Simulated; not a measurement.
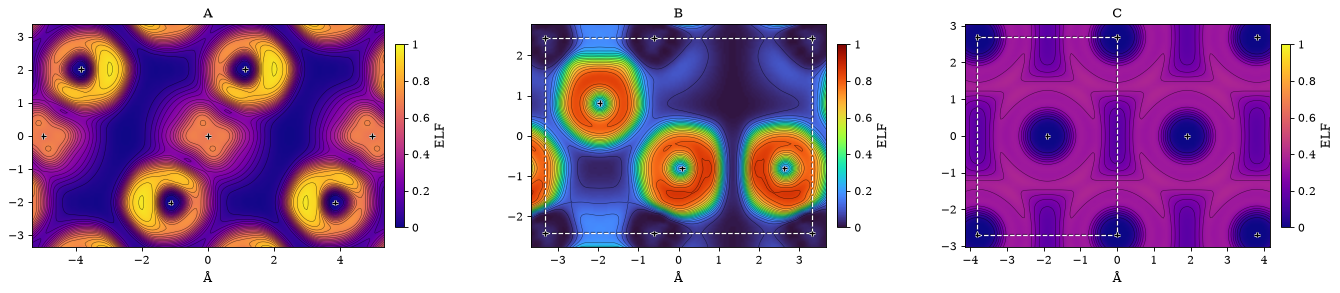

The electron localisation function of 3 systems, each on a plane through atoms (crosses mark nuclei in the plane).

The calculation used an electronic-structure code, Kohn-Sham DFT of a periodic cell, PBE, built-in PAW.

System 1: Sn, the (101) plane of the conventional cell. Space group Im-3m; a cell that goes back to a database of computed crystals (as listed there, or changed since), not necessarily the ambient phase.

System 2: Al₂O₃, the (110) plane of the conventional cell. Space group P-6m2; a cell that goes back to a database of computed crystals (as listed there, or changed since), not necessarily the ambient phase; computed pressure about 20 GPa in this cell.

```
Al O
1.0
     2.80061    0.00000    0.00000
    -1.40031    2.42540    0.00000
     0.00000    0.00000    6.63833
Al O
2 3
Direct
  0.00000 0.00000 0.79562
  0.00000 0.00000 0.20438
  0.33333 0.66667 0.69211
  0.66667 0.33333 0.00000
  0.33333 0.66667 0.30789
```

System 3: PtS₂, the (110) plane of the conventional cell. Space group P-3m1; not relaxed (largest force 1.9 eV/Å); computed pressure about 20 GPa in this cell.

```
Pt S
1.0
     3.49531    0.00000    0.00000
    -1.74766    3.02703    0.00000
     0.00000    0.00000    4.97070
Pt S
1 2
Direct
  0.00000 0.00000 0.00000
  0.66667 0.33333 0.77300
  0.33333 0.66667 0.22700
```

Which map belongs to which system?

Panel A is system 3, PtS₂: the plane holds Pt and S. Pt–S (2.31 Å): the ELF peaks at about 0.90 in the valence shell of S, 0.8 Å from its nucleus, and is about 0.45 at the midpoint. Panel B is system 2, Al₂O₃: the plane holds Al and O. Al–O (1.76 Å): the ELF peaks at about 0.85 in the valence shell of O, 0.7 Å from its nucleus, and is about 0.80 at the midpoint. Panel C is system 1, Sn: the plane holds Sn. Sn–Sn (3.30 Å): the ELF is about 0.35 at the midpoint.

Wall-clock times: PBE single point (3 atoms), 2.2 s on one thread of Intel Xeon at 2.3 GHz; PBE cell relaxation (2 runs), 2 to 22 s each on 2 threads of Arm Neoverse V1. Launch command of the longest: `dft run input.yaml --threads 2 --pin off --max-ram 5632MiB --backend cpu --events-out ev --progress --plain --runs-dir out`. Each time covers all that its run computed. The hosts were shared, so the times are rough. The program was a development build.
